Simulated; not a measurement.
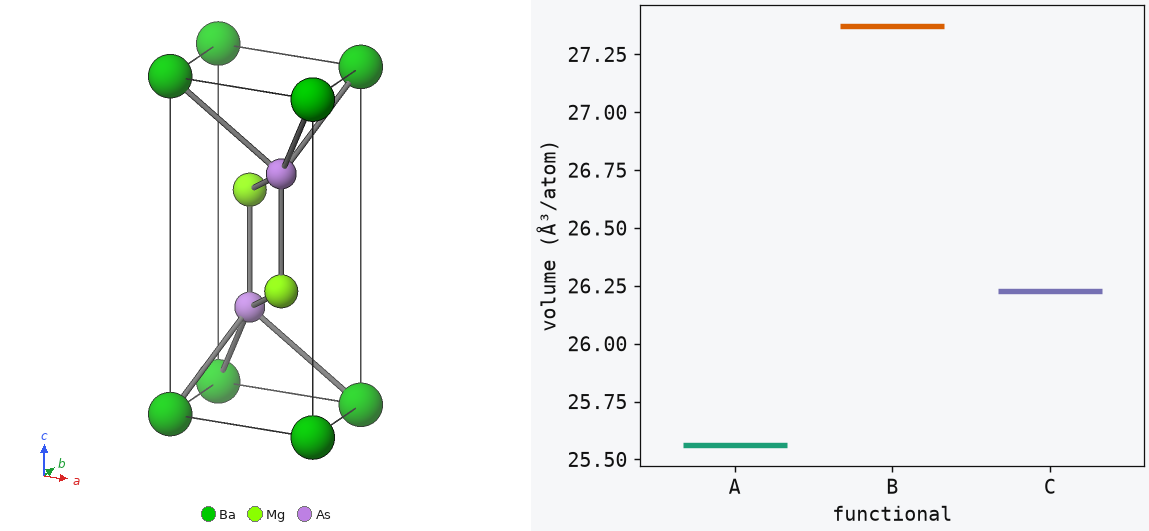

The plot gives the computed volume by functional for BaMg₂As₂, space group P-3m1 (No. 164). The labels are replaced by letters. In alphabetical order the cases are: LDA; PBE; PBE+D3(BJ). The conventional cell is drawn beside the plot.

Starting cell:
```yaml
crystal:
  lattice:
    - [4.49298, 0.00000, 0.00000]
    - [-2.24649, 3.89104, 0.00000]
    - [0.00000, 0.00000, 7.77006]
  atoms:
    - { symbol: Ba, position: [0.00000, 0.00000, 0.00000] }
    - { symbol: Mg, position: [0.66667, 0.33333, 0.37726] }
    - { symbol: Mg, position: [0.33333, 0.66667, 0.62274] }
    - { symbol: As, position: [0.66667, 0.33333, 0.72476] }
    - { symbol: As, position: [0.33333, 0.66667, 0.27524] }
```

Calculation: volume and cell lengths of one structure relaxed by several density functionals; plane waves with PAW datasets, Γ-centred k mesh. All runs: no spin polarisation.

```
       setting     value
   occupations  Gaussian
smearing width   0.02 eV
```

The space group named is that of the starting cell.

Which letter stands for which functional?

A: LDA (25.6 Å³/atom); B: PBE (27.4 Å³/atom); C: PBE+D3(BJ) (26.2 Å³/atom).

Limits of the calculation: odd k mesh can miss points on the zone edge.

Wall times with 5 atoms in the input, where recorded: LDA cell relaxation, 68 s; PBE+D3(BJ) cell relaxation, 69 s; PBE cell relaxation, 69 s. They ran on one thread of Intel Xeon Platinum 8259CL (Skylake/Cascade Lake). Each time covers all that its run computed. The hosts were shared, and the program was a development build.
